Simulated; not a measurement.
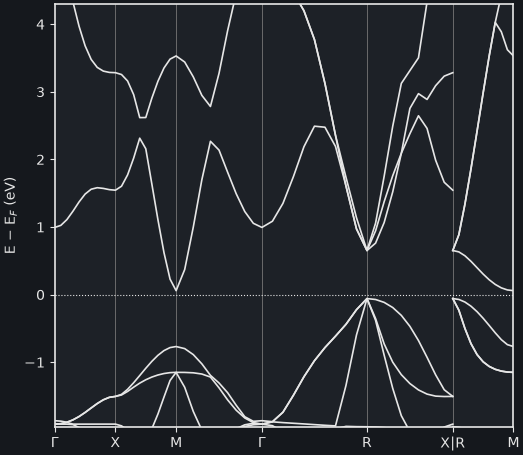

Band structure of Cu₃N, space group Pm-3m (No. 221), 4 atoms in the cell. DFT, PBE, plane waves, PAW, no spin polarisation, 6×6×6 k mesh, 420 eV cutoff, Fermi-Dirac smearing of 0.02 eV. Energies are counted from the Fermi level.

A semiconductor. The gap along this path is 0.12 eV and indirect, from the valence-band top at R to the conduction-band bottom at M; the smallest direct gap is 0.65 eV, between R and M. Three bands meet at the valence-band top at R: it is triply degenerate (spin aside). The top valence band spans 1.8 eV and the lowest conduction band 2.6 eV. The direct gaps are 0.83 eV at M, 0.71 eV at R and 3.05 eV at X.

Cost: the PBE band structure behind this (4 atoms in its input) took 3 s of wall time on 2 threads (processor not recorded). The program was a development build.
